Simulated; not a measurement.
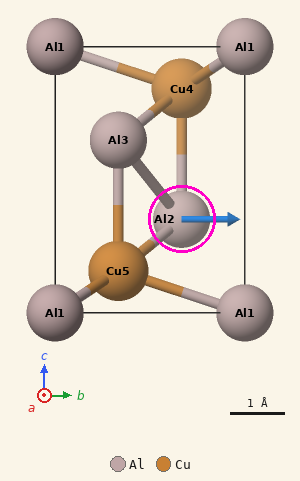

Energy scan for a crystal of Al$_{3}$Cu$_{2}$ (P-3m1), in which Al2 (one in each cell of 5 atoms) is moved along Cartesian [0 1 0], all else fixed. The picture shows the reference cell. The blue arrows give the direction of positive displacement. The ringed atoms are those of the scanned coordinate. Style: ball-and-stick. Shown: the cell of the calculation, along the a axis.

Computed with DFT PBEsol, scalar-relativistic, plane waves, PAW. Set-up: plane-wave cutoff 420 eV; k-point mesh 12 × 12 × 10; occupations gaussian; smearing width 0.15 eV; no spin polarisation. Energies (free energies at the smearing named) are counted from the relaxed crystal.

Input
```yaml
crystal:
  lattice:
    - [4.0985856014, 0.0, 0.0]
    - [-2.0492928007, 3.5494792504, 0.0]
    - [0.0, 0.0, 4.9821008425]
  atoms:
    - { symbol: Al, position: [0.0, 0.0, 0.0] }
    - { symbol: Al, position: [0.3333333333, 0.6666666667, 0.3515059809] }
    - { symbol: Al, position: [0.6666666667, 0.3333333333, 0.6484940191] }
    - { symbol: Cu, position: [0.3333333333, 0.6666666667, 0.8422899817] }
    - { symbol: Cu, position: [0.6666666667, 0.3333333333, 0.1577100183] }
basis:
  ecutwfc: 420
kpoints:
  mp_grid: { grid: [12, 12, 10] }
hamiltonian:
  xc: pbesol
scf:
  occupations: { method: gaussian, width: 0.15 }
output:
  forces: true
  stress: true
  eigenvalues: true
  write_density: true
  write_potential: true
  elf: true
  volumetric_format: npy
```

Run as
```bash
dft run input.yaml --threads 1 --pin off --max-ram 2560MiB --backend cpu --events-out ev --progress --plain --runs-dir out
```

> Predict the energy profile (the displacement: −0.10, −0.08, −0.06, −0.02, 0.00, 0.04, 0.06, 0.08, 0.10 Å).

| displacement (Å) | E − E(ref) (meV/cell) |
| --- | --- |
| −0.10 | 22.4 |
| −0.08 | 14.5 |
| −0.06 | 8.3 |
| −0.02 | 0.9 |
| 0.00 | 0.0 |
| 0.04 | 4.0 |
| 0.06 | 9.0 |
| 0.08 | 16.3 |
| 0.10 | 25.8 |

The lowest computed point lies at the displacement 0.00 Å (0.0 meV/cell). A fit over the points gives a curvature at zero of about 4.8 eV/Å². The well is lopsided: at ±0.10 Å the energy is 1.2 times higher on the positive side. The distortion takes the space group from P-3m1 to Cm.

As a plot:

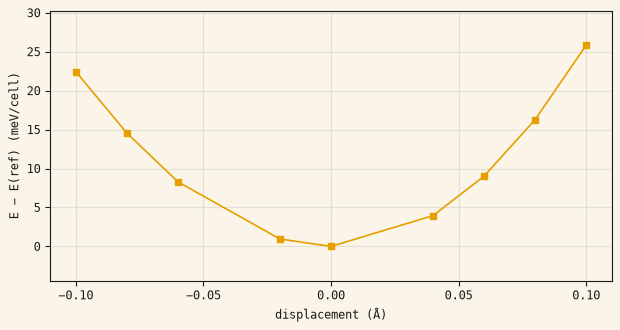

Cost: 9 of the runs behind this (PBEsol single point; inputs of 5 atoms) took 7.8 to 30 s of wall time each (median 28 s), on one thread of AMD EPYC 9R45 (Zen 5). The hosts were shared, and the program was a development build.
